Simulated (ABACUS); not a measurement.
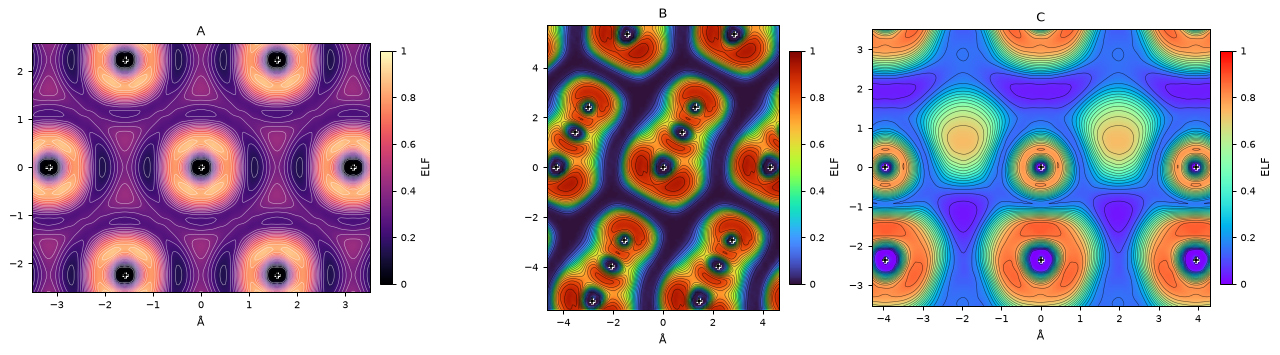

The electron localisation function of 3 systems, each on a plane through atoms (crosses mark nuclei in the plane).

All numbers below come from ABACUS, Kohn-Sham DFT of a periodic cell, PBEsol, PseudoDojo NC SR 0.4.1 PBEsol standard.

System 1: MnS, the (010) plane of the conventional cell. Space group P6₃mc; a structure from a database of computed crystals, not necessarily the ambient phase; spin-polarised.

System 2: CSO, the (101̄) plane of the conventional cell. Space group P1; a structure from a database of computed crystals, not necessarily the ambient phase; changed on purpose from its base cell (atoms moved at random by about 0.05 A); not relaxed (largest force 1.5 eV/Å); computed pressure about −2 GPa in this cell.

```xyz
3
Lattice="3.2940 1.9018 2.0235 -3.2940 1.9018 2.0235 0.0000 -3.8036 2.0235" Properties=species:S:1:pos:R:3 pbc="T T T"
S    -0.0152    0.0030    3.2736
O    -0.0321   -0.0177    6.0385
C    -0.0124    0.0357    4.8713
```

System 3: Mo, the (101) plane of the conventional cell. Space group Im-3m; a structure from a database of computed crystals, not necessarily the ambient phase; computed pressure about −9 GPa in this cell.

```xyz
2
Lattice="3.1676 0.0000 0.0000 0.0000 3.1676 0.0000 0.0000 0.0000 3.1676" Properties=species:S:1:pos:R:3 pbc="T T T"
Mo    0.0000    0.0000    0.0000
Mo    1.5838    1.5838    1.5838
```

**Match each panel to its system.**

Panel A is system 3, Mo: the plane holds Mo. Mo–Mo (2.74 Å): the ELF is about 0.30 at the midpoint. Panel B is system 2, CSO: the plane holds S, O and C. C–O (1.17 Å): the ELF peaks at about 0.85 between the atoms (inside overlapping core regions, so only a guide); a short, multiple covalent bond. Panel C is system 1, MnS: the plane holds Mn and S. Mn–S (2.36 Å): the ELF peaks at about 0.90 in the valence shell of S, 0.7 Å from its nucleus, and is about 0.50 at the midpoint.

Run times: 3 timed runs behind this (PBEsol single point) took 16 s to 2.2 min of wall time each, on 4 MPI ranks of various Intel Xeon processors. Launch command: `OMP_NUM_THREADS=1 mpirun -np 4 abacus > log`. The hosts were shared with other jobs.
